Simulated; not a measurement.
Geometry relaxation of Ga2O3 (part 2 of 2)

The same run, continued: Ga2O3 (C2/m, 10 atoms in the cell); DFT LDA, scalar-relativistic, plane waves, PAW, no spin polarisation; cutoff 420 eV, 10×10×6 k-mesh, Gaussian smearing of 0.02 eV. The structure derives from a Materials Project entry.

Geometry of the input (Å; fractional positions):
```
6.1402  -1.5238  0.0000
6.1402  1.5238  0.0000
-1.3841  0.0000  5.6503
Ga 0.3412  0.3412  0.6853
Ga 0.6588  0.6588  0.3147
Ga 0.9095  0.9095  0.2052
Ga 0.0905  0.0905  0.7948
O  0.5035  0.5035  0.7433
O  0.4965  0.4965  0.2567
O  0.8266  0.8266  0.4368
O  0.1734  0.1734  0.5632
O  0.1645  0.1645  0.1092
O  0.8355  0.8355  0.8908
```

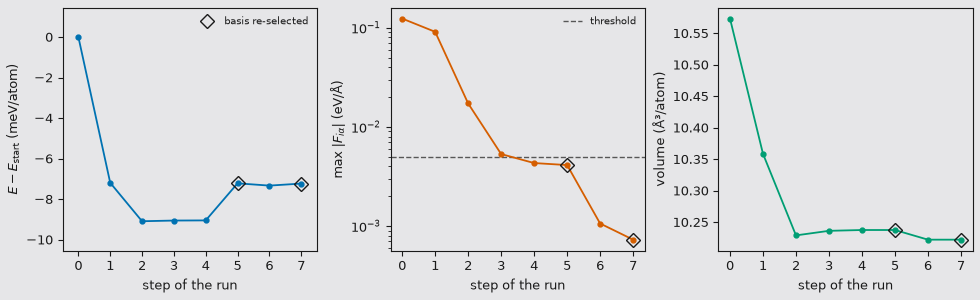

Fig. 1: Progress of the relaxation, step by step (the first geometry is step 0 here and step 1 in the log).

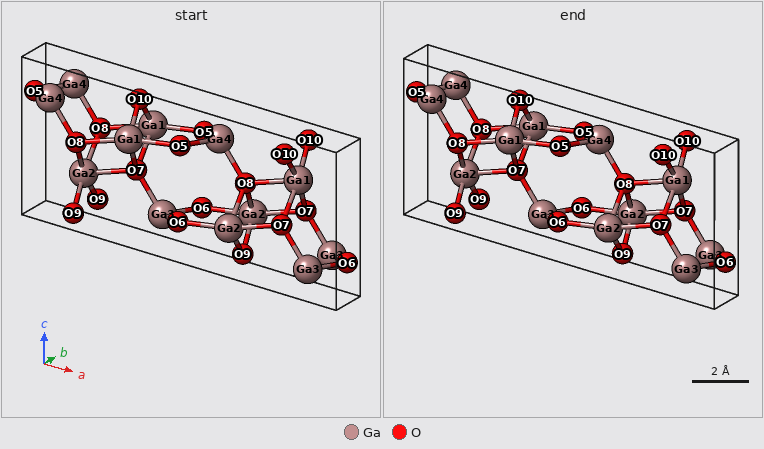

Fig. 2: Before (left) and after (right) the relaxation, at one scale (ball-and-stick view of the cell 2 times as large as that of the calculation, set on its symmetry axes, seen slightly off an axis). The largest moves relative to the cell, 0.014 Å, are those of O9 and O10. Largest moves by element: O 0.014 Å, Ga 0.003 Å. The drawn cell changes as follows: a 12.280 → 12.135 Å (−1.2 %), b 3.048 → 3.016 Å (−1.0 %), c 5.817 → 5.751 Å (−1.1 %); the volume changes by −3.3 %. Among the contacts that change: Ga1–O7 2.079 → 2.054 Å, Ga1–O5 1.942 → 1.920 Å, Ga1–O10 1.948 → 1.928 Å, Ga3–O7 1.872 → 1.852 Å. The space group stays C2/m (No. 12). After 5 geometry steps the energy has fallen by 7.3 meV per atom. The largest force component goes from 0.12 to 0.00073 eV/Å. Pressure: −6.55 GPa at the start and −0.01 GPa at the end. 1 further SCF at an unchanged geometry re-selected the plane-wave basis for the new cell. The energy change given includes the shifts at the re-selections in mid-walk, which come without any move. A last SCF at the same geometry on a re-selected plane-wave basis shifts the energy by +0.1 meV per atom. (Atoms are counted from 1 in the order of the input.)

```
basis re-selected at this cell: Δ(F+E_penalty+E_count) = +1.006e-3 eV, ΔP = -0.008 GPa vs the last step (what re-selecting the basis moved, of the pressure what is left beyond the Pulay correction that the steps carried, after the strain that the cell walked since its last selection, with what the two solves' SCF thresholds leave and, on support functions, any second-order correction that the steps lacked; it is no measure of the basis error at this ecutwfc). This SCF's stress stands 2.23e-2 GPa from its target on what of the cell is left free (relax.cell.stress_tol is 5.00e-2 GPa) and its largest allowed force component is 7.30e-4 eV/Å (relax.f_tol is 5.00e-3 eV/Å): within both
SCF converged after 6 iterations
Free energy (F): -18163.903847 eV
Harris-Foulkes:  -18163.903847 eV  (|F-HF|=7.28e-12)
Internal energy: -18163.903847 eV  (E = F + TS)
E sigma→0 (E₀):  -18163.903847 eV
Fermi energy:    9.398155 eV
--- Per-component energies (eV) ---
  E_band       = -100.598217
  E_kinetic    = 1518.108105
  E_local      = -9010.018990  (includes V_loc(G=0)·N_el)
  E_nonlocal   = 2040.472465
  E_hartree    = 4039.578444
  E_xc         = -705.098328
  E_vxc        = -788.625681  (∫ρ·V_xc dr)
  E_paw        = -8572.141097  (= ΣΔE_a)
  E_vpaw       = -1939.705409  (= ΣTr[D̂ρ^β])
  E_aug_tail   = 0.014608  (compensation charges beyond the density's cutoff)
  E_ewald      = -7482.314502
  E_core_change = 7.495449  (= ΣΔE_core)
  E_smearing   = -0.000000  (= −TS)
  E_closure    = 0.000000  (closes the sum)
  Σ components = -18163.903847   (vs F -18163.903847, Δ=0.00e0)
--- Forces (eV/Å), atoms counted from 1 ---
  atom   1  Ga    -0.00033147    -0.00000000     0.00067115
  atom   2  Ga     0.00033147     0.00000000    -0.00067115
  atom   3  Ga     0.00072971    -0.00000000    -0.00062082
  atom   4  Ga    -0.00072971     0.00000000     0.00062082
  atom   5  O     -0.00005559    -0.00000000     0.00026626
  atom   6  O      0.00005559     0.00000000    -0.00026626
  atom   7  O     -0.00023158    -0.00000000     0.00050555
  atom   8  O      0.00023158     0.00000000    -0.00050555
  atom   9  O     -0.00029559    -0.00000000     0.00029314
  atom  10  O      0.00029559     0.00000000    -0.00029314
  max |Σ_I F_I| component: 5.42e-20 eV/Å
--- Stress (GPa, compression-positive) ---
       -0.016329       0.000000      -0.007063
        0.000000      -0.012982       0.000000
       -0.007063       0.000000      -0.013887
  P = ⅓ Tr σ = -0.0144 GPa (-0.144 kbar)
--- Band table (eV; the first three rows and the last of 172) ---
  k-point 0: bands = ["-10.7638", "-9.4831", "-9.4697", "-9.3677", "-8.8382", "-8.8381", "-4.8927", "-4.8547", "-4.8487", "-4.8032", "-4.6589", "-4.6441", "-4.6433", "-4.6284", "-4.5747", "-4.4377", "-4.4261", "-4.4248", "-4.3782", "-4.3599", "-4.3387", "-4.3381", "-4.2766", "-4.1807", "-4.0076", "-3.9706", "0.9218", "2.0299", "3.2953", "3.8064", "4.4808", "5.3975", "5.4517", "5.8511", "6.0956", "6.2127", "6.4306", "6.5100", "7.1632", "7.4525", "7.4578", "7.6374", "7.8497", "8.1308", "10.6471", "13.8358", "14.7953", "14.9566", "15.8677", "16.8830", "17.5373", "17.5380", "19.2856", "20.4295"]
  k-point 1: bands = ["-10.7100", "-9.6041", "-9.4691", "-9.3122", "-8.8976", "-8.7902", "-4.8838", "-4.8558", "-4.8495", "-4.8018", "-4.7206", "-4.6581", "-4.6346", "-4.6157", "-4.5625", "-4.4500", "-4.4380", "-4.4235", "-4.4046", "-4.3454", "-4.3375", "-4.3302", "-4.2756", "-4.1584", "-4.0999", "-3.8276", "1.0503", "2.1628", "3.1351", "3.8508", "4.5365", "5.3722", "5.5922", "5.8173", "6.0362", "6.1420", "6.3254", "6.4957", "7.0154", "7.4651", "7.4710", "7.5307", "7.7857", "7.9055", "11.1204", "13.9735", "14.7819", "14.9766", "15.7269", "16.9042", "17.2171", "17.8669", "19.5355", "20.6015"]
  k-point 2: bands = ["-10.5707", "-9.8207", "-9.4808", "-9.2366", "-8.9408", "-8.7786", "-4.8626", "-4.8573", "-4.8514", "-4.7948", "-4.7919", "-4.7139", "-4.6112", "-4.5831", "-4.5607", "-4.4786", "-4.4690", "-4.4262", "-4.4101", "-4.3610", "-4.3353", "-4.3005", "-4.2740", "-4.1646", "-4.1138", "-3.6873", "1.4242", "2.3993", "2.8192", "3.8156", "4.7578", "5.4304", "5.4678", "5.8153", "6.0013", "6.0896", "6.1876", "6.5246", "6.7378", "6.9586", "7.4812", "7.5249", "7.6179", "7.8569", "12.0631", "13.8632", "14.7676", "15.1405", "15.7662", "16.2885", "17.6652", "18.0017", "19.8743", "20.1296"]
  k-point 171: bands = ["-10.3265", "-9.8548", "-9.6649", "-9.3395", "-9.0045", "-8.7211", "-4.8691", "-4.8632", "-4.8610", "-4.8411", "-4.7950", "-4.7934", "-4.6462", "-4.5862", "-4.5845", "-4.5566", "-4.4977", "-4.4906", "-4.4060", "-4.4033", "-4.3324", "-4.3217", "-4.2713", "-4.2385", "-3.6639", "-3.4513", "2.2634", "2.5772", "2.8033", "3.3643", "4.3675", "4.8570", "5.0675", "5.3500", "5.6554", "5.8829", "6.2741", "6.8513", "7.2499", "7.4171", "7.4737", "7.5331", "7.5371", "8.1333", "13.4196", "13.4943", "14.4650", "14.7450", "15.0463", "15.6164", "17.8317", "18.3170", "19.8337", "20.1959"]
--- Relaxed structure (6 steps of the walk, 6 accepted, 2 SCFs on fresh bases) ---
  F+E_penalty+E_count = -18163.90384676 eV   max|allowed force component| = 7.297e-4 eV/Å   (the final SCF, on the basis selected at the relaxed cell)
  cell:  # Å, volume = 102.2216 Å³
    - [6.067544595210957, -1.5078877429147364, 0.0008036474438809922]
    - [6.067544595210957, 1.5078877429147364, 0.0008036474438810037]
    - [-1.367005118645606, 2.1364798221554602e-17, 5.58620319512704]
  atoms:
    - { symbol: Ga, position: [0.3411147093590844, 0.3411147093590844, 0.6856898545633984] }
    - { symbol: Ga, position: [0.6588852906409155, 0.6588852906409155, 0.3143101454366018] }
    - { symbol: Ga, position: [0.9093038522411354, 0.9093038522411354, 0.20493957156833517] }
    - { symbol: Ga, position: [0.09069614775886468, 0.0906961477588647, 0.7950604284316651] }
    - { symbol: O, position: [0.5035724701253836, 0.5035724701253836, 0.7442034310911184] }
    - { symbol: O, position: [0.496427529874616, 0.496427529874616, 0.25579656890888147] }
    - { symbol: O, position: [0.8269183812533083, 0.8269183812533083, 0.43779766761975275] }
    - { symbol: O, position: [0.1730816187466917, 0.1730816187466917, 0.5622023323802472] }
    - { symbol: O, position: [0.16569391543972145, 0.16569391543972145, 0.10934587613536419] }
    - { symbol: O, position: [0.8343060845602785, 0.8343060845602785, 0.8906541238646359] }
```

### Trajectory as extended XYZ (Å, eV, eV/Å), 8 frames, from step=1 to step=8
```
10
Lattice="6.1402 -1.5238 0.0000 6.1402 1.5238 0.0000 -1.3841 0.0000 5.6503" Properties=species:S:1:pos:R:3:forces:R:3 step=1 energy=-18163.83153 pressure_GPa=-6.55
Ga    3.2411    0.0000    3.8720    0.0207   0.0000   0.0878
Ga    7.6552    0.0000    1.7783   -0.0207   0.0000  -0.0878
Ga   10.8854    0.0000    1.1595    0.1041   0.0000  -0.0202
Ga    0.0110    0.0000    4.4908   -0.1041   0.0000   0.0202
O     5.1547    0.0000    4.2001    0.1217   0.0000   0.0455
O     5.7416    0.0000    1.4502   -0.1217   0.0000  -0.0455
O     9.5468    0.0000    2.4679   -0.0431   0.0000  -0.0098
O     1.3495    0.0000    3.1824    0.0431   0.0000   0.0098
O     1.8691    0.0000    0.6168   -0.1238   0.0000   0.0369
O     9.0272    0.0000    5.0336    0.1238   0.0000  -0.0369
10
Lattice="6.0953 -1.5160 0.0051 6.0953 1.5160 0.0051 -1.3693 0.0000 5.6038" Properties=species:S:1:pos:R:3:forces:R:3 step=2 energy=-18163.90346 pressure_GPa=-2.63
Ga    3.2179    0.0000    3.8468    0.0038   0.0000   0.0129
Ga    7.6034    0.0000    1.7673   -0.0038   0.0000  -0.0129
Ga   10.8073    0.0000    1.1585    0.0171   0.0000   0.0047
Ga    0.0140    0.0000    4.4556   -0.0171   0.0000  -0.0047
O     5.1195    0.0000    4.1723    0.0434   0.0000   0.0423
O     5.7018    0.0000    1.4417   -0.0434   0.0000  -0.0423
O     9.4788    0.0000    2.4613    0.0269   0.0000  -0.0279
O     1.3425    0.0000    3.1527   -0.0269   0.0000   0.0279
O     1.8709    0.0000    0.6138   -0.0910   0.0000  -0.0193
O     8.9505    0.0000    5.0003    0.0910   0.0000   0.0193
10
Lattice="6.0696 -1.5078 0.0016 6.0696 1.5078 0.0016 -1.3667 0.0000 5.5882" Properties=species:S:1:pos:R:3:forces:R:3 step=3 energy=-18163.92243 pressure_GPa=0.11
Ga    3.2015    0.0000    3.8334    0.0060   0.0000  -0.0005
Ga    7.5709    0.0000    1.7580   -0.0060   0.0000   0.0005
Ga   10.7604    0.0000    1.1479   -0.0172   0.0000   0.0044
Ga    0.0121    0.0000    4.4435    0.0172   0.0000  -0.0044
O     5.0938    0.0000    4.1605    0.0003   0.0000   0.0010
O     5.6786    0.0000    1.4309   -0.0003   0.0000  -0.0010
O     9.4404    0.0000    2.4486   -0.0013   0.0000   0.0057
O     1.3321    0.0000    3.1428    0.0013   0.0000  -0.0057
O     1.8636    0.0000    0.6106   -0.0138   0.0000   0.0030
O     8.9088    0.0000    4.9808    0.0138   0.0000  -0.0030
10
Lattice="6.0713 -1.5086 0.0019 6.0713 1.5086 0.0019 -1.3669 0.0000 5.5876" Properties=species:S:1:pos:R:3:forces:R:3 step=4 energy=-18163.92209 pressure_GPa=0.00
Ga    3.2040    0.0000    3.8329    0.0050   0.0000  -0.0002
Ga    7.5718    0.0000    1.7585   -0.0050   0.0000   0.0002
Ga   10.7626    0.0000    1.1489   -0.0037   0.0000   0.0028
Ga    0.0132    0.0000    4.4425    0.0037   0.0000  -0.0028
O     5.0970    0.0000    4.1595   -0.0001   0.0000   0.0023
O     5.6788    0.0000    1.4319    0.0001   0.0000  -0.0023
O     9.4421    0.0000    2.4488    0.0053   0.0000  -0.0019
O     1.3337    0.0000    3.1425   -0.0053   0.0000   0.0019
O     1.8615    0.0000    0.6111   -0.0053   0.0000  -0.0007
O     8.9143    0.0000    4.9803    0.0053   0.0000   0.0007
10
Lattice="6.0717 -1.5085 0.0014 6.0717 1.5085 0.0014 -1.3674 0.0000 5.5882" Properties=species:S:1:pos:R:3:forces:R:3 step=5 energy=-18163.92202 pressure_GPa=0.00
Ga    3.2052    0.0000    3.8324   -0.0043   0.0000  -0.0008
Ga    7.5709    0.0000    1.7584    0.0043   0.0000   0.0008
Ga   10.7627    0.0000    1.1480   -0.0028   0.0000  -0.0010
Ga    0.0133    0.0000    4.4429    0.0028   0.0000   0.0010
O     5.0976    0.0000    4.1594    0.0007   0.0000   0.0001
O     5.6784    0.0000    1.4314   -0.0007   0.0000  -0.0001
O     9.4426    0.0000    2.4480   -0.0002   0.0000  -0.0004
O     1.3335    0.0000    3.1429    0.0002   0.0000   0.0004
O     1.8603    0.0000    0.6115   -0.0009   0.0000  -0.0008
O     8.9158    0.0000    4.9794    0.0009   0.0000   0.0008
10
Lattice="6.0717 -1.5085 0.0014 6.0717 1.5085 0.0014 -1.3674 0.0000 5.5882" Properties=species:S:1:pos:R:3:forces:R:3 step=6 energy=-18163.90373 pressure_GPa=-0.29
Ga    3.2052    0.0000    3.8324   -0.0041   0.0000   0.0003
Ga    7.5709    0.0000    1.7584    0.0041   0.0000  -0.0003
Ga   10.7627    0.0000    1.1480   -0.0029   0.0000  -0.0008
Ga    0.0133    0.0000    4.4429    0.0029   0.0000   0.0008
O     5.0976    0.0000    4.1594    0.0010   0.0000   0.0004
O     5.6784    0.0000    1.4314   -0.0010   0.0000  -0.0004
O     9.4426    0.0000    2.4480    0.0011   0.0000  -0.0015
O     1.3335    0.0000    3.1429   -0.0011   0.0000   0.0015
O     1.8603    0.0000    0.6115   -0.0013   0.0000  -0.0010
O     8.9158    0.0000    4.9794    0.0013   0.0000   0.0010
10
Lattice="6.0675 -1.5079 0.0008 6.0675 1.5079 0.0008 -1.3670 0.0000 5.5862" Properties=species:S:1:pos:R:3:forces:R:3 step=7 energy=-18163.90485 pressure_GPa=-0.01
Ga    3.2021    0.0000    3.8310   -0.0001   0.0000   0.0005
Ga    7.5660    0.0000    1.7569    0.0001   0.0000  -0.0005
Ga   10.7543    0.0000    1.1463    0.0011   0.0000  -0.0006
Ga    0.0138    0.0000    4.4415   -0.0011   0.0000   0.0006
O     5.0936    0.0000    4.1581   -0.0001   0.0000   0.0003
O     5.6745    0.0000    1.4297    0.0001   0.0000  -0.0003
O     9.4363    0.0000    2.4470   -0.0003   0.0000   0.0006
O     1.3318    0.0000    3.1409    0.0003   0.0000  -0.0006
O     1.8612    0.0000    0.6111   -0.0003   0.0000   0.0003
O     8.9069    0.0000    4.9767    0.0003   0.0000  -0.0003
10
Lattice="6.0675 -1.5079 0.0008 6.0675 1.5079 0.0008 -1.3670 0.0000 5.5862" Properties=species:S:1:pos:R:3:forces:R:3 step=8 energy=-18163.90385 pressure_GPa=-0.01
Ga    3.2021    0.0000    3.8310   -0.0003   0.0000   0.0007
Ga    7.5660    0.0000    1.7569    0.0003   0.0000  -0.0007
Ga   10.7543    0.0000    1.1463    0.0007   0.0000  -0.0006
Ga    0.0138    0.0000    4.4415   -0.0007   0.0000   0.0006
O     5.0936    0.0000    4.1581   -0.0001   0.0000   0.0003
O     5.6745    0.0000    1.4297    0.0001   0.0000  -0.0003
O     9.4363    0.0000    2.4470   -0.0002   0.0000   0.0005
O     1.3318    0.0000    3.1409    0.0002   0.0000  -0.0005
O     1.8612    0.0000    0.6111   -0.0003   0.0000   0.0003
O     8.9069    0.0000    4.9767    0.0003   0.0000  -0.0003
```

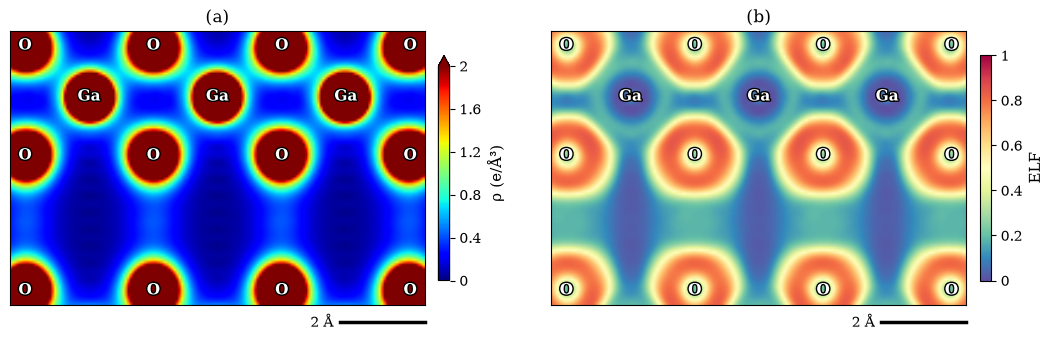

Fig. 3: (a) valence charge density (pseudo); (b) ELF on the (100) plane of the conventional cell. Atoms in the plane: Ga and O. Ga–O (1.93 Å): ρ at the midpoint is about 0.7 e/Å³; the ELF is about 0.35 at the midpoint. Ga–O (2.05 Å): ρ at the midpoint is about 0.53 e/Å³; the ELF is about 0.30 at the midpoint. Away from the nuclei the density in this plane falls to 0.03 e/Å³ at its lowest. In a PAW calculation such maps are meaningful between the atoms, not at the nuclei.

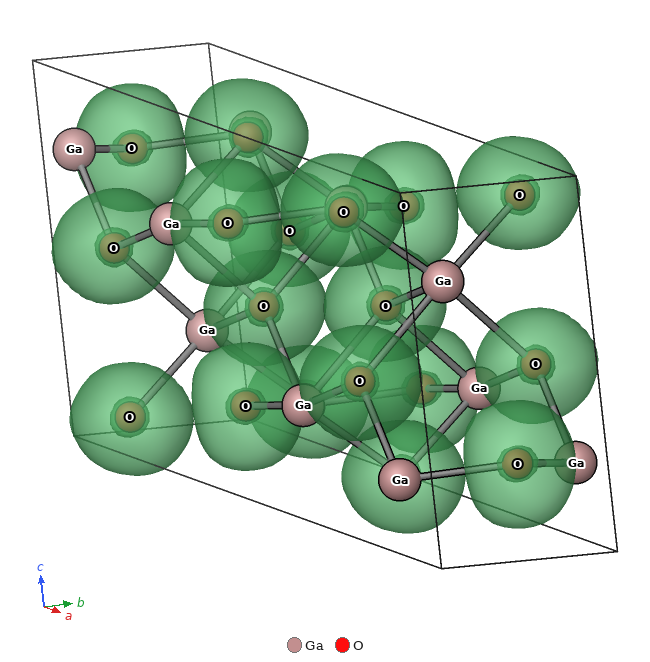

Fig. 4: Isosurface of the ELF at 0.6 (green), seen slightly off an axis. Only the valence region is drawn (cores and ρ < 0.01 e/Å³ removed). Sticks mark near contacts. The outline is the cell set on symmetry axes. Values along some short contacts: Ga–O (1.82 Å): the ELF is about 0.40 at the midpoint. Ga–O (1.92 Å): the ELF is about 0.35 at the midpoint.

### Key numbers

- outcome: converged
- space group (tolerance 0.01 Å): C2/m (12)
- electrons treated: 88
- free energy: −18163.9038 eV
- Fermi energy: 9.398 eV
- gap on the k-point mesh: 2.50 eV
- pressure: −0.01 GPa
- final volume: 102.22 Å³
- largest force (length of the vector) at the end: 0.001 eV/Å
- final cell: a = 6.252 Å, b = 6.252 Å, c = 5.751 Å, α = 103.33°, β = 103.33°, γ = 27.91°
- hardware: 8 threads of Intel Xeon @ 2.10GHz (Emerald Rapids), 189 GiB of memory available, shared host
- wall time: 2.2 min (CPU time 11 min)
- peak memory: 1.1 GiB
